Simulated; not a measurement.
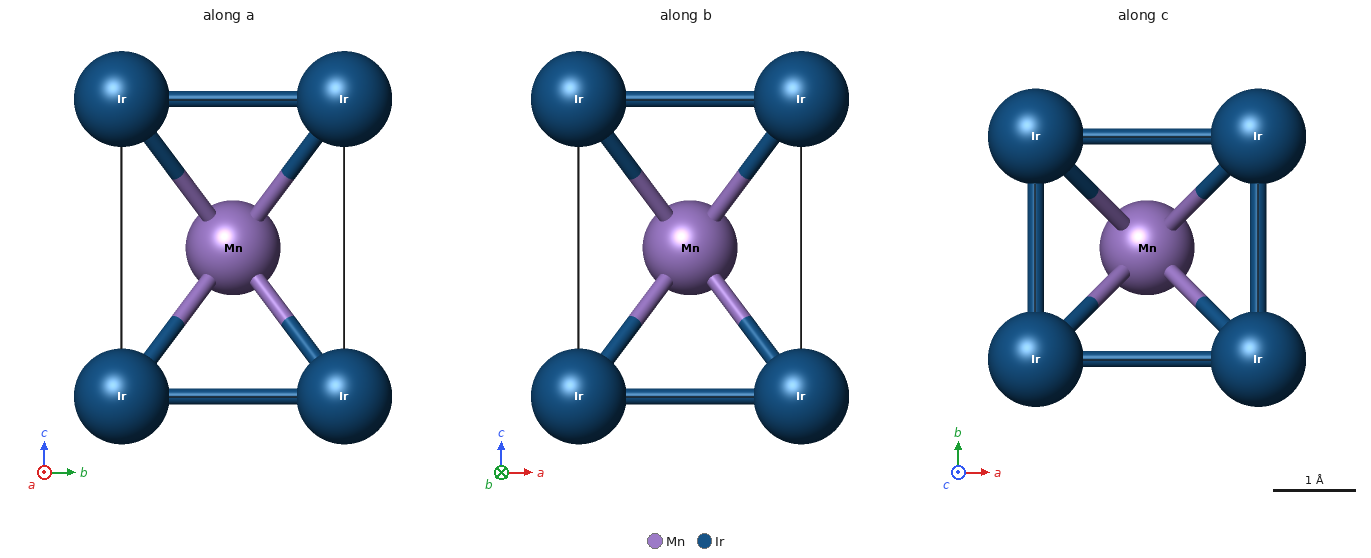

The structure above is drawn in ball-and-stick style and viewed along the a axis, along the b axis and along the c axis. The wireframe shows the conventional unit cell.

Unit-cell dimensions: a = 2.73 Å, b = 2.73 Å, c = 3.64 Å, α = 90.00°, β = 90.00°, γ = 90.00°.

The composition is MnIr.

> Identify the space group.

P4/mmm (No. 123), with Mn on 1d and Ir on 1a.

> What is the name of this structure type?

CuAu (L1₀) type.

> What extended units do the bonds make?

The bonds build a three-dimensional framework.

It goes back to a structure as deposited in the Crystallography Open Database. Earlier steps of the study, as a rule a relaxation of our own, may have changed the cell and positions, so they can lie some per cent off the listed ones. It was the input of a calculation with the program.

Run time: the run behind this (2 atoms in its input) took 7.4 s of wall time on 2 threads of Intel Xeon 6975P-C (Granite Rapids), with a peak memory of 0.43 GiB. The host was shared with other jobs. The program was a development build.
